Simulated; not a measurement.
# Calculations on TiAl

## 1. Relaxation

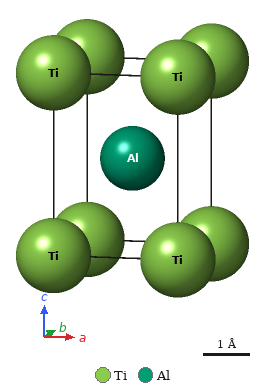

Starting structure of crystalline TiAl (set up in P4/mmm). A spheres-only model of the cell of the calculation, seen slightly off an axis.

Level of theory: DFT PBE, scalar-relativistic, plane waves, PAW.

The input:
```yaml
crystal:
  lattice:
    - [2.8373, 0.0, 0.0]
    - [0.0, 2.8373, 0.0]
    - [0.0, 0.0, 4.0591]
  atoms:
    - { symbol: Ti, position: [0.0, 0.0, 0.0] }
    - { symbol: Al, position: [0.5, 0.5, 0.5] }
basis:
  ecutwfc: 420
kpoints:
  mp_grid: { grid: [14, 14, 10] }
hamiltonian:
  xc: pbe
scf:
  occupations: { method: gaussian, width: 0.1 }
output:
  forces: true
  stress: true
  eigenvalues: true
  write_density: true
  write_potential: true
  elf: true
  volumetric_format: npy
relax:
  adjacent_minimum: "off"
  f_tol: 0.005
  max_steps: 80
  cell: { stress_tol: 0.05 }
```

Command:
```bash
dft run input.yaml --threads 1 --pin off --max-ram 2560MiB --backend cpu --events-out ev --progress --plain --runs-dir out
```

Q: What does the optimiser find from here?

A: No atom moves by more than 0.005 Å relative to the cell. The drawn cell changes as follows: a = b 2.837 → 2.822 Å (−0.5 %), c 4.059 → 4.077 Å (+0.4 %); the volume changes by −0.6 %. Among the contacts that change: Ti1–Ti1 2.837 → 2.822 Å, Al2–Al2 2.837 → 2.822 Å. The space group stays P4/mmm (No. 123). After 3 accepted moves (4 points after the start) the energy has fallen by 0.5 meV per atom. All forces vanish by symmetry, so only the cell relaxes. The pressure goes from −0.73 to 0.00 GPa. At 1 point the geometry stayed and the basis and grid were re-selected for the new cell (energy shift of less than 0.05 meV per atom at most each time).

Step by step:

| step | E − E(0), meV/atom | pressure, GPa | volume, Å³/atom | note |
| --- | --- | --- | --- | --- |
| 0 | 0.00 | -0.73 | 16.338 |  |
| 1 | -0.49 | 0.49 | 16.165 |  |
| 2 | -0.57 | 0.05 | 16.228 |  |
| 3 | -0.57 | 0.00 | 16.234 |  |
| 4 | -0.55 | 0.00 | 16.234 | same geometry, new basis |

## 2. Scan

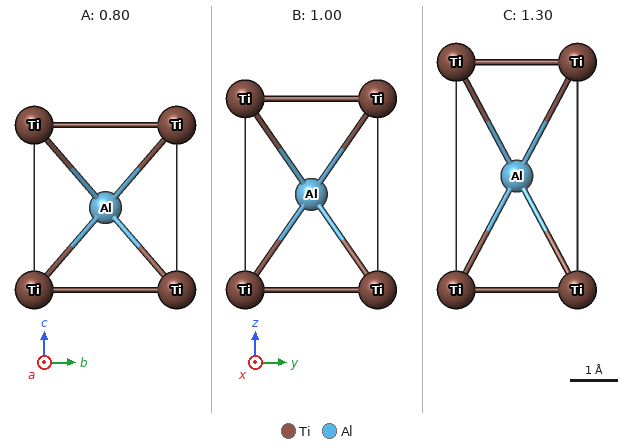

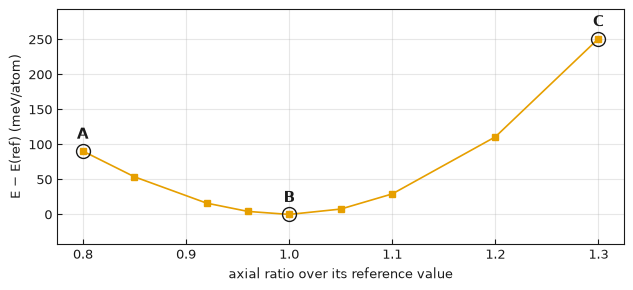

Crystalline TiAl (P4/mmm): the ratio of the cell's length along z to its lengths across, counted as 1 for the reference, is changed at fixed volume (a c/a path), with the atoms kept at their fractional coordinates. x, y and z are the Cartesian axes of the input. The lettered frames are marked on the plot. The picture is a ball-and-stick view of the cell of the calculation, seen along the a axis.

These are results of DFT PBE, scalar-relativistic, plane waves, PAW, not measurements. Set-up: plane-wave cutoff 420 eV; k-point mesh 24 × 24 × 16; occupations gaussian; smearing width 0.15 eV; no spin polarisation. Energies (free energies at the smearing named) are counted from the relaxed crystal.

What does the scan show?

Of the computed points the lowest is at the relative ratio 1.00, 0.0 meV/atom. The end points stand at 90.4 meV/atom (0.80) and 251.1 meV/atom (1.30). The distortion keeps the space group P4/mmm. At the relative ratio 1.30 the cell of the drawing goes a 2.822 → 2.586 Å, b 2.822 → 2.586 Å, c 4.077 → 4.856 Å.

## 3. Scan

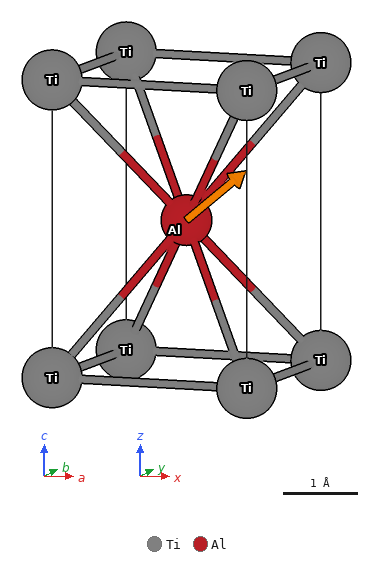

A scan of crystalline TiAl (P4/mmm): the whole Al sublattice is shifted rigidly, along Cartesian [1 1 1], all else fixed. The picture shows the reference cell. The orange arrows give the direction of positive displacement. The picture is a ball-and-stick view of the cell of the calculation, seen slightly off an axis.

These are results of DFT PBE, scalar-relativistic, plane waves, PAW, not measurements. Settings: plane-wave cutoff 420 eV; k-point mesh 22 × 22 × 16; occupations gaussian; smearing width 0.15 eV; no spin polarisation. Energies (free energies at the smearing named) are counted from the relaxed crystal.

```xyz
2
Lattice="2.8221 0.0000 0.0000 0.0000 2.8221 0.0000 0.0000 0.0000 4.0768" Properties=species:S:1:pos:R:3 pbc="T T T"
Ti    0.0000    0.0000    0.0000
Al    1.4110    1.4110    2.0384
```

What energies does the calculation give (the displacement: −0.1000, −0.0750, −0.0500, −0.0250, 0.0000, 0.0250, 0.0375, 0.0500, 0.0625, 0.0750, 0.0875, 0.1000 Å)?

Answer.
| displacement (Å) | E − E(ref) (meV/cell) |
| --- | --- |
| −0.1000 | 24.1 |
| −0.0750 | 13.5 |
| −0.0500 | 6.0 |
| −0.0250 | 1.5 |
| 0.0000 | 0.0 |
| 0.0250 | 1.5 |
| 0.0375 | 3.4 |
| 0.0500 | 6.0 |
| 0.0625 | 9.4 |
| 0.0750 | 13.5 |
| 0.0875 | 18.4 |
| 0.1000 | 24.1 |

Points that are alike by symmetry were computed once.

Of the computed points the lowest is at the displacement 0.00 Å, 0.0 meV/cell. The curvature at zero is about 4.8 eV/Å² per cell. The well is symmetric. At the highest point the shortest interatomic distance is 2.75 Å, against 2.82 Å in the reference. The distortion takes the space group from P4/mmm to Cm.

The computed profile (hollow markers are points alike by symmetry):

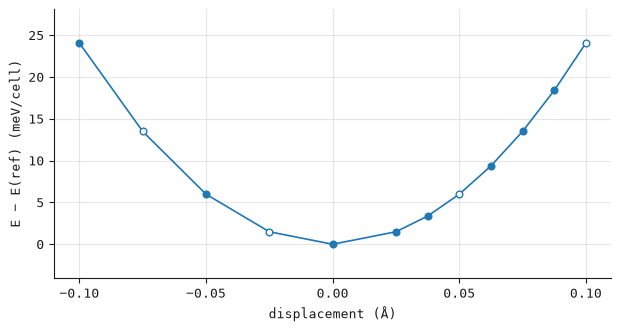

Wall time of the runs with 2 atoms in the input, where recorded: PBE cell relaxation, 11 s on one thread of AMD EPYC 9R45 (Zen 5); PBE single point (17 runs), 8.5 to 48 s each on one thread of Intel Xeon 6975P-C (Granite Rapids). The times give a sense of scale, and aren't a controlled comparison. The hosts were shared with other jobs. The program was a development build.
